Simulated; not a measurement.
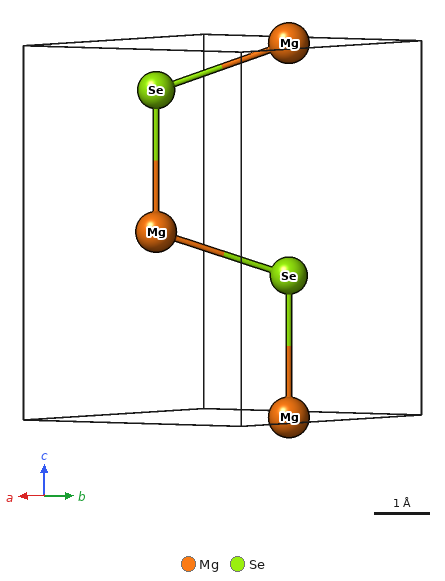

Phonons of solid MgSe, at the zone centre. The picture is a ball-and-stick view of the cell of the calculation, seen from a free direction.

The calculation used DFT PBE, scalar-relativistic, plane waves, PAW.

Input file:
```yaml
crystal:
  lattice:
    - [4.2573312473, 2.9e-09, 0.0]
    - [-2.1286656262, 3.6869570111, 0.0]
    - [0.0, 0.0, 6.863921266]
  atoms:
    - { symbol: Mg, position: [0.6666666667, 0.3333333333, 0.4980219276] }
    - { symbol: Mg, position: [0.3333333333, 0.6666666667, 0.9980219276] }
    - { symbol: Se, position: [0.6666666667, 0.3333333333, 0.8769780724] }
    - { symbol: Se, position: [0.3333333333, 0.6666666667, 0.3769780724] }
basis:
  ecutwfc: 420
kpoints:
  mp_grid: { grid: [6, 6, 4] }
hamiltonian:
  xc: pbe
scf:
  occupations: { method: fixed }
output:
  eigenvalues: true
phonons:
  method: dfpt
  dielectric: true
  rigid_motions: translations
  eigenvectors: true
  qmesh: [2, 2, 1]
  temperatures: { t_max: 1000, t_step: 100 }
  qpath:
    path:
      - [[0.0, 0.0, 0.0], [0.5, 0.0, 0.0], [0.33333333, 0.33333333, 0.0], [0.0, 0.0, 0.0], [0.0, 0.0, 0.5], [0.5, 0.0, 0.5], [0.33333333, 0.33333333, 0.5], [0.0, 0.0, 0.5]]
      - [[0.5, 0.0, 0.5], [0.5, 0.0, 0.0]]
      - [[0.33333333, 0.33333333, 0.5], [0.33333333, 0.33333333, 0.0]]
    npoints: 8
```

Run as
```bash
dft run input.yaml --threads 1 --pin off --max-ram 2560MiB --backend cpu --events-out ev --progress --plain --runs-dir out
```

Frequencies are those without the non-analytic (LO–TO) term.

Which optical modes does it have, at what frequencies, and is it stable there?

Answer. The calculation's cell holds 4 atoms, so there are 9 optical modes, in 6 levels. The optical modes span 2E₂ + 2B₁ + A₁ + E₁. No level is unstable.

```tsv
level	symmetry	frequency (cm⁻¹)	activity
1	E₂	58	Raman-active
2	B₁	161	silent
3	A₁	252	infrared- and Raman-active
4	E₂	258	Raman-active
5	E₁	263	infrared- and Raman-active
6	B₁	282	silent
```

The displacement patterns (one member of each degenerate set):

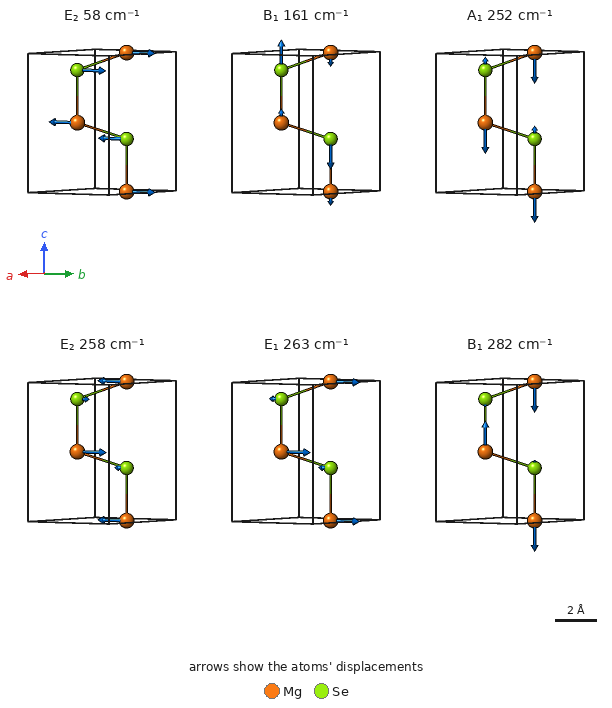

The PBE phonon run behind this took 3.3 min on one thread of AMD EPYC 9B14 (Zen 4), with a peak memory of 1.1 GiB. The host was shared, so the time is rough. The program was a development build.
